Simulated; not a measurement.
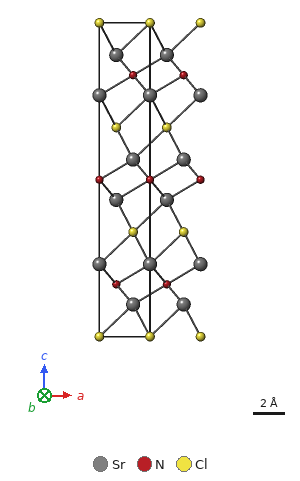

Energy scan for a crystal of Sr$_{2}$NCl (R-3m), in which the cell is strained along z alone, with the atoms kept at their fractional coordinates. x, y and z are the Cartesian axes of the input. The picture shows the reference cell. The picture is a ball-and-stick view of the conventional cell (3 times the calculation's cell), repeated 2 × 2 × 1 with one cell outlined, seen along the b axis. Lengths and directions refer to the drawn axes.

The calculation used an electronic-structure code, DFT LDA, scalar-relativistic, plane waves, PAW. (plane-wave cutoff 420 eV; k-point mesh 9 × 9 × 9; occupations gaussian; smearing width 0.05 eV; no spin polarisation). Energies (free energies at the smearing named) are counted from the cell as listed in its source, which wasn't relaxed.

Input file:
```yaml
crystal:
  lattice:
    - [1.9442986176, 1.1225413302, 6.9659]
    - [-1.9442986176, 1.1225413302, 6.9659]
    - [0.0, -2.2450826605, 6.9659]
  atoms:
    - { symbol: Sr, position: [0.2308, 0.2308, 0.2308] }
    - { symbol: Sr, position: [0.7692, 0.7692, 0.7692] }
    - { symbol: "N", position: [0.5, 0.5, 0.5] }
    - { symbol: Cl, position: [0.0, 0.0, 0.0] }
basis:
  ecutwfc: 420
kpoints:
  mp_grid: { grid: [9, 9, 9] }
hamiltonian:
  xc: lda
scf:
  occupations: { method: gaussian, width: 0.05 }
output:
  forces: true
  stress: true
  eigenvalues: true
```

Q: Predict the energy profile (the strain: −0.0200, −0.0150, −0.0100, −0.0050, 0.0000, 0.0050, 0.0100, 0.0150, 0.0175, 0.0200).

A:
| strain | ΔE (meV/atom) |
| --- | --- |
| −0.0200 | −5.7 |
| −0.0150 | −4.8 |
| −0.0100 | −3.6 |
| −0.0050 | −2.0 |
| 0.0000 | 0.0 |
| 0.0050 | 2.3 |
| 0.0100 | 5.0 |
| 0.0150 | 8.0 |
| 0.0175 | 9.7 |
| 0.0200 | 11.4 |

The lowest computed point lies at the strain −0.02 (−5.7 meV/atom). The energy is still falling at the end of the range, so the minimum along this coordinate lies there or beyond. At the ends of the scan the energy is −5.7 meV/atom (−0.02) and 11.4 meV/atom (0.02). The unrelaxed reference is under a pressure of −3.4 GPa, which tilts the curve. The distortion keeps the space group R-3m. At the strain −0.02 the cell of the drawing goes c 20.898 → 20.480 Å.

The computed profile:

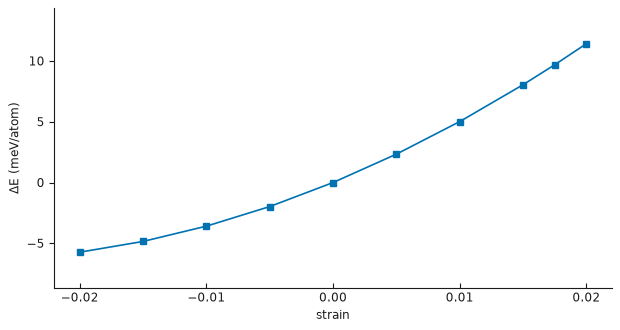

Time and hardware: 10 of the runs behind this (LDA single point; inputs of 4 atoms) took 16 to 20 s of wall time each (median 16 s), on one thread of Arm Neoverse V1 (where recorded). Launch command of the longest: `dft run input.yaml --threads 1 --pin off --max-ram 2560MiB --backend cpu --events-out ev --progress --plain --runs-dir out`. Some hosts were shared, and the program was a development build.
